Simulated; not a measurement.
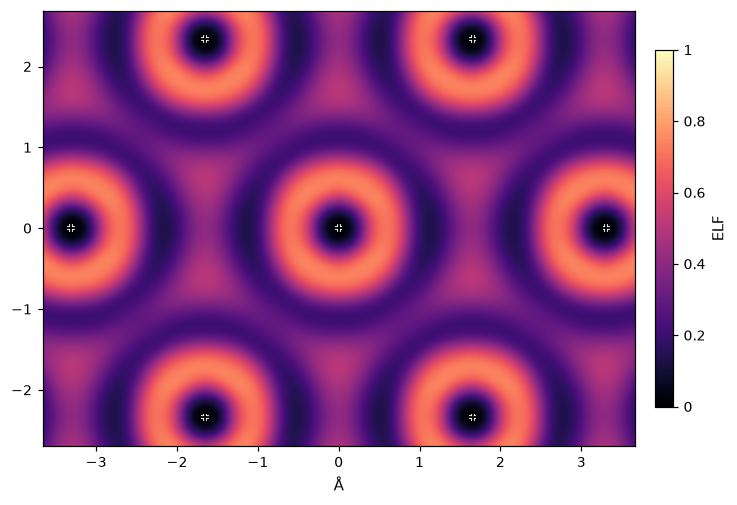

The electron localisation function on a plane through atoms (crosses mark nuclei in the plane).

Method: Kohn-Sham DFT of a periodic cell, RPBE with D4, built-in PAW.

Candidates:
A. Ta, a = 3.31 Å, b = 3.31 Å, c = 3.31 Å, α = 90.00°, β = 90.00°, γ = 90.00°. Space group Im-3m.
B. Co, a = 2.47 Å, b = 2.47 Å, c = 3.99 Å, α = 90.00°, β = 90.00°, γ = 120.00°. Space group P6₃/mmc; a cell that goes back to a database of computed crystals (as listed there, or changed since), not necessarily the ambient phase; spin-polarised.

### Which candidate gave the map?

Candidate A: Ta on the (110) plane of the conventional cell, which holds Ta. Ta–Ta (2.87 Å): the ELF is about 0.30 at the midpoint; no shared electron pair shows on this line.

Of two timed runs behind this (RPBE+D4 cell relaxation), the shorter took 2.9 s of wall time and the longer 16 s, on 2 threads of Intel Xeon at 2.7 GHz. The hosts were shared, so the times are rough. The program was a development build.
